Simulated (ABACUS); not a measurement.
**Ni: geometry relaxation (part 3 of 3)**

The same run, continued: Ni (1 atom in the cell); Kohn-Sham DFT of a periodic cell, r2SCAN, SG15 ONCV 1.2 PBE, spin-polarised (ABACUS 3.10.1); cutoff 1360.57 eV, 10×10×10 k-mesh, fermi-dirac of 0.05 eV, collinear spins. The structure derives from a Materials Project entry.

Geometry of the input (Å; fractional positions):
```
0.0000  1.7376  1.7376
1.7376  0.0000  1.7376
1.7376  1.7376  0.0000
Ni 0.0000  0.0000  0.0000
```

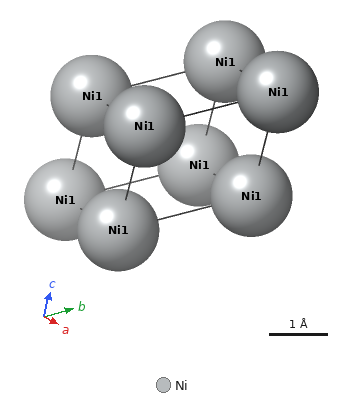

Fig. 1: The geometry at step 1 of the log (spheres-only view of the cell of the calculation, seen slightly off an axis; atoms are numbered from 1 in the order of the input).

**Log, continued**
```
 Lattice vectors: (Cartesian coordinate: in unit of a_0)
            -0.000000           +1.746100           +1.746100
            +1.746100           +0.000000           +1.746100
            +1.746100           +1.746100           +0.000000
 Reciprocal vectors: (Cartesian coordinate: in unit of 2 pi/a_0)
            -0.286352           +0.286352           +0.286352
            +0.286352           -0.286352           +0.286352
            +0.286352           +0.286352           -0.286352

 -------------------------------------------
 STEP OF RELAXATION : 2
 -------------------------------------------

[... set-up of the moved cell ...]

 LCAO ALGORITHM --------------- ION=   2  ELEC=   1--------------------------------
          total magnetism (Bohr mag/cell) = 0.732488
       absolute magnetism (Bohr mag/cell) = 0.876593
                        nelec for spin up = 9.366244
                      nelec for spin down = 8.633756

 Density error is 0.001643688703
----------------------------------------------------------
     Energy           Rydberg                 eV
----------------------------------------------------------
 E_KohnSham     -308.2964899411      -4194.5889365992
 E_Harris       -308.2017270201      -4193.2996209142
 E_Fermi        1.4994861842         20.4015561779
----------------------------------------------------------

[... 9 further cycles ...]
 LCAO ALGORITHM --------------- ION=   2  ELEC=  11--------------------------------
          total magnetism (Bohr mag/cell) = 0.732935
       absolute magnetism (Bohr mag/cell) = 0.879475
                        nelec for spin up = 9.366468
                      nelec for spin down = 8.633532

 Density error is 0.000000022314
----------------------------------------------------------
     Energy           Rydberg                 eV
----------------------------------------------------------
 E_KohnSham     -308.2970486942      -4194.5965388245
 E_KS(sigma->0) -308.2966521674      -4194.5911438009
 E_Harris       -308.2970451191      -4194.5964901825
 E_band         -19.7868336725       -269.2136833248
 E_one_elec     -127.7521564996      -1738.1572601826
 E_Hartree      74.8527978201        1018.4245615951
 E_xc           -30.2980572047       -412.2262163140
 E_Ewald        -225.0988397564      -3062.6268338757
 E_entropy(-TS) -0.0007930536        -0.0107900472
 E_descf        0.0000000000         0.0000000000
 E_exx          0.0000000000         0.0000000000
 E_Fermi        1.5011589941         20.4243159235
----------------------------------------------------------

 charge density convergence is achieved
 final etot is -4194.59653882449 eV
 EFERMI = 20.42431592346 eV

 STATE ENERGY(eV) AND OCCUPATIONS    NSPIN == 2
SPIN UP :
[... levels at 94 further k points ...]

-------------------------------------------------
 Total Magnetism (uB)
-------------------------------------------------
                        Ni1         0.7329350745
-------------------------------------------------

 correction force for each atom along direction 1 is 0.000000
 correction force for each atom along direction 2 is 0.000000
 correction force for each atom along direction 3 is 0.000000
------------------------------------------------------------------------------------------
 TOTAL-FORCE (eV/Angstrom)
------------------------------------------------------------------------------------------
                       Ni1         0.0000000000         0.0000000000         0.0000000000
------------------------------------------------------------------------------------------

----------------------------------------------------------------
 TOTAL-STRESS (KBAR)
----------------------------------------------------------------
       -17.6732793656         0.0000000000        -0.0000000000
         0.0000000000       -17.6732793656        -0.0000000000
        -0.0000000000         0.0000000000       -17.6732793656
----------------------------------------------------------------
 TOTAL-PRESSURE: -17.673279 KBAR

 Largest gradient in force is 0.000000 eV/A.
 Threshold is 0.010000 eV/A.

 Largest gradient in stress is 17.673279 kbar.
 Threshold is 0.500000 kbar.

 Relaxation is not converged yet!
DIRECT COORDINATES
    atom                   x                   y                   z     mag                  vx                  vy                  vz
taud_Ni1            0.0000000000        0.0000000000        0.0000000000  1.0000        0.0000000000        0.0000000000        0.0000000000

                          Volume (Bohr^3) = 71.265599
                             Volume (A^3) = 10.560460

 Lattice vectors: (Cartesian coordinate: in unit of a_0)
            -0.000000           +1.741343           +1.741343
            +1.741343           +0.000000           +1.741343
            +1.741343           +1.741343           +0.000000
 Reciprocal vectors: (Cartesian coordinate: in unit of 2 pi/a_0)
            -0.287135           +0.287135           +0.287135
            +0.287135           -0.287135           +0.287135
            +0.287135           +0.287135           -0.287135

 -------------------------------------------
 STEP OF RELAXATION : 3
 -------------------------------------------

[... set-up of the moved cell ...]

 LCAO ALGORITHM --------------- ION=   3  ELEC=   1--------------------------------
          total magnetism (Bohr mag/cell) = 0.733178
       absolute magnetism (Bohr mag/cell) = 0.880879
                        nelec for spin up = 9.366589
                      nelec for spin down = 8.633411

 Density error is 0.001778823231
----------------------------------------------------------
     Energy           Rydberg                 eV
----------------------------------------------------------
 E_KohnSham     -308.2968932592      -4194.5944240231
 E_Harris       -308.4173586457      -4196.2334396911
 E_Fermi        1.5190920723         20.6683079702
----------------------------------------------------------

[... 9 further cycles ...]
 LCAO ALGORITHM --------------- ION=   3  ELEC=  11--------------------------------
          total magnetism (Bohr mag/cell) = 0.732799
       absolute magnetism (Bohr mag/cell) = 0.877389
                        nelec for spin up = 9.366399
                      nelec for spin down = 8.633601

 Density error is 0.000000030784
----------------------------------------------------------
     Energy           Rydberg                 eV
----------------------------------------------------------
 E_KohnSham     -308.2970861451      -4194.5970483705
 E_KS(sigma->0) -308.2966919302      -4194.5916848016
 E_Harris       -308.2970860636      -4194.5970472619
 E_band         -19.5399840436       -265.8551218217
 E_one_elec     -126.7661210724      -1724.7415599422
 E_Hartree      74.4871781094        1013.4500502288
 E_xc           -30.3036260123       -412.3019838277
 E_Ewald        -225.7137287401      -3070.9928276916
 E_entropy(-TS) -0.0007884298        -0.0107271378
 E_descf        0.0000000000         0.0000000000
 E_exx          0.0000000000         0.0000000000
 E_Fermi        1.5161880926         20.6287972992
----------------------------------------------------------

 charge density convergence is achieved
 final etot is -4194.59704837050 eV
 EFERMI = 20.62879729923 eV

 STATE ENERGY(eV) AND OCCUPATIONS    NSPIN == 2
SPIN UP :
 1/47 kpoint (Cartesian) = 0.00000 0.00000 0.00000 (311 pws)
       1     -86.617101       0.001000
       2     -45.905658       0.001000
       3     -45.905658       0.001000
       4     -45.905658       0.001000
       5      11.068531       0.001000
       6      17.568025       0.001000
       7      17.568025       0.001000
       8      17.568025       0.001000
       9      18.902185       0.001000
      10      18.902185       0.001000
      11      46.684259       0.000000
      12      51.052597       0.000000
      13      51.052597       0.000000
      14      51.052597       0.000000

 2/47 kpoint (Cartesian) = 0.02871 0.02871 0.02871 (307 pws)
       1     -86.613448       0.008000
       2     -45.929453       0.008000
       3     -45.909049       0.008000
       4     -45.909049       0.008000
       5      11.484103       0.008000
       6      17.468194       0.008000
       7      17.655239       0.008000
       8      17.655239       0.008000
       9      18.867602       0.008000
      10      18.867602       0.008000
      11      44.224008       0.000000
      12      48.106967       0.000000
      13      50.020902       0.000000
      14      50.020902       0.000000

 3/47 kpoint (Cartesian) = 0.05743 0.05743 0.05743 (308 pws)
       1     -86.603776       0.008000
       2     -45.991674       0.008000
       3     -45.917927       0.008000
       4     -45.917927       0.008000
       5      12.651069       0.008000
       6      17.286198       0.008000
       7      17.808132       0.008000
       8      17.808132       0.008000
       9      18.867070       0.008000
      10      18.867070       0.008000
      11      38.697053       0.000000
      12      47.294506       0.000000
      13      48.723994       0.000000
      14      48.723994       0.000000

 4/47 kpoint (Cartesian) = 0.08614 0.08614 0.08614 (310 pws)
       1     -86.591805       0.008000
       2     -46.068288       0.008000
       3     -45.928894       0.008000
       4     -45.928894       0.008000
       5      14.167099       0.008000
       6      17.469438       0.008000
       7      17.801966       0.008000
       8      17.801966       0.008000
       9      19.092233       0.008000
      10      19.092233       0.008000
      11      33.436563       0.000000
      12      46.437087       0.000000
      13      47.886028       0.000000
      14      47.886028       0.000000

 5/47 kpoint (Cartesian) = 0.11485 0.11485 0.11485 (306 pws)
       1     -86.582112       0.008000
       2     -46.129698       0.008000
       3     -45.937759       0.008000
       4     -45.937759       0.008000
       5      15.011960       0.008000
       6      17.690231       0.008000
       7      17.690231       0.008000
       8      18.904013       0.008000
       9      19.408176       0.008000
      10      19.408176       0.008000
      11      28.925788       0.000000
      12      45.652422       0.000000
      13      47.497001       0.000000
      14      47.497001       0.000000

 6/47 kpoint (Cartesian) = 0.14357 0.14357 0.14357 (311 pws)
       1     -86.578394       0.004000
       2     -46.152768       0.004000
       3     -45.941143       0.004000
       4     -45.941143       0.004000
       5      15.146122       0.004000
       6      17.635566       0.004000
       7      17.635566       0.004000
       8      19.547788       0.004000
       9      19.547788       0.004000
      10      20.349020       0.003985
      11      26.612192       0.000000
      12      45.393445       0.000000
      13      47.407606       0.000000
      14      47.407606       0.000000

[... levels at 88 further k points ...]

-------------------------------------------------
 Total Magnetism (uB)
-------------------------------------------------
                        Ni1         0.7327987032
-------------------------------------------------

 correction force for each atom along direction 1 is 0.000000
 correction force for each atom along direction 2 is 0.000000
 correction force for each atom along direction 3 is 0.000000
------------------------------------------------------------------------------------------
 TOTAL-FORCE (eV/Angstrom)
------------------------------------------------------------------------------------------
                       Ni1         0.0000000000         0.0000000000         0.0000000000
------------------------------------------------------------------------------------------

----------------------------------------------------------------
 TOTAL-STRESS (KBAR)
----------------------------------------------------------------
         0.3327742681         0.0000000000         0.0000000000
         0.0000000000         0.3327742681        -0.0000000000
         0.0000000000        -0.0000000000         0.3327742681
----------------------------------------------------------------
 TOTAL-PRESSURE: 0.332774 KBAR

 Largest gradient in force is 0.000000 eV/A.
 Threshold is 0.010000 eV/A.

 Largest gradient in stress is 0.332774 kbar.
 Threshold is 0.500000 kbar.

 Relaxation is converged!

 --------------------------------------------
 !FINAL_ETOT_IS -4194.5970483704959406 eV
 --------------------------------------------
```

**File mulliken.txt**
```
 2
CALCULATE THE MULLIkEN ANALYSIS FOR EACH ATOM
 Total charge of spin 1:	9.366
 Total charge of spin 2:	8.634
 Total charge:	18
Decomposed Mulliken populations
0                             Zeta of Ni              Spin 1              Spin 2                 Sum                Diff
s                                      0              0.9931              0.9962              1.9894             -0.0031
s                                      1              0.1331              0.1342              0.2673             -0.0012
s                                      2              0.0029              0.0040              0.0069             -0.0011
SUM OVER M+Zeta                                       1.1291              1.1345              2.2636             -0.0054

pz                                     0              1.0056              1.0028              2.0084              0.0028
px                                     0              1.0026              1.0014              2.0040              0.0012
py                                     0              1.0032              1.0022              2.0054              0.0009
SUM OVER M                                            3.0114              3.0065              6.0178              0.0049
pz                                     1              0.2447              0.2486              0.4933             -0.0040
px                                     1              0.0710              0.0851              0.1560             -0.0141
py                                     1              0.0929              0.0978              0.1907             -0.0049
SUM OVER M                                            0.4085              0.4315              0.8400             -0.0230
SUM OVER M+Zeta                                       3.4199              3.4380              6.8579             -0.0181

dz^2                                   0              0.9406              0.8883              1.8288              0.0523
dxz                                    0              0.9645              0.6036              1.5682              0.3609
dyz                                    0              0.9002              0.7086              1.6088              0.1916
dx^2-y^2                               0              0.9624              0.8575              1.8198              0.1049
dxy                                    0              0.9505              0.8696              1.8201              0.0808
SUM OVER M                                            4.7181              3.9276              8.6457              0.7906
dz^2                                   1              0.0329              0.0382              0.0711             -0.0054
dxz                                    1              0.0089              0.0083              0.0172              0.0006
dyz                                    1              0.0199              0.0343              0.0542             -0.0144
dx^2-y^2                               1              0.0075              0.0060              0.0135              0.0015
dxy                                    1              0.0114              0.0223              0.0337             -0.0109
SUM OVER M                                            0.0806              0.1091              0.1897             -0.0285
SUM OVER M+Zeta                                       4.7988              4.0367              8.8355              0.7621

fz^3                                   0              0.0044              0.0056              0.0101             -0.0012
fxz^2                                  0              0.0021              0.0024              0.0045             -0.0002
fyz^2                                  0              0.0017              0.0027              0.0044             -0.0009
fzx^2-zy^2                             0              0.0007              0.0010              0.0017             -0.0003
fxyz                                   0              0.0031              0.0046              0.0077             -0.0014
fx^3-3*xy^2                            0              0.0031              0.0039              0.0070             -0.0007
f3yx^2-y^3                             0              0.0034              0.0043              0.0077             -0.0009
SUM OVER M                                            0.0187              0.0244              0.0431             -0.0058
SUM OVER M+Zeta                                       0.0187              0.0244              0.0431             -0.0058

SUM OVER M+Zeta+L                                     9.3664              8.6336             18.0000              0.7328

Total Charge on atom:                 Ni             18.0000
Total Magnetism on atom:              Ni              0.7328
```

**Trajectory as extended XYZ (Å, eV, eV/Å), 3 frames, from step=0 to step=2**
```
1
Lattice="0.0000 1.7376 1.7376 1.7376 0.0000 1.7376 1.7376 1.7376 0.0000" Properties=species:S:1:pos:R:3:forces:R:3 step=0 energy=-4194.59671 pressure_GPa=1.50
Ni    0.0000    0.0000    0.0000    0.0000   0.0000   0.0000
1
Lattice="-0.0000 1.7461 1.7461 1.7461 0.0000 1.7461 1.7461 1.7461 0.0000" Properties=species:S:1:pos:R:3:forces:R:3 step=1 energy=-4194.59654 pressure_GPa=-1.77
Ni    0.0000    0.0000    0.0000    0.0000   0.0000   0.0000
1
Lattice="-0.0000 1.7413 1.7413 1.7413 0.0000 1.7413 1.7413 1.7413 0.0000" Properties=species:S:1:pos:R:3:forces:R:3 step=2 energy=-4194.59705 pressure_GPa=0.03
Ni    0.0000    0.0000    0.0000    0.0000   0.0000   0.0000
```

Launch command: `OMP_NUM_THREADS=1 mpirun -np 4 abacus > log`.
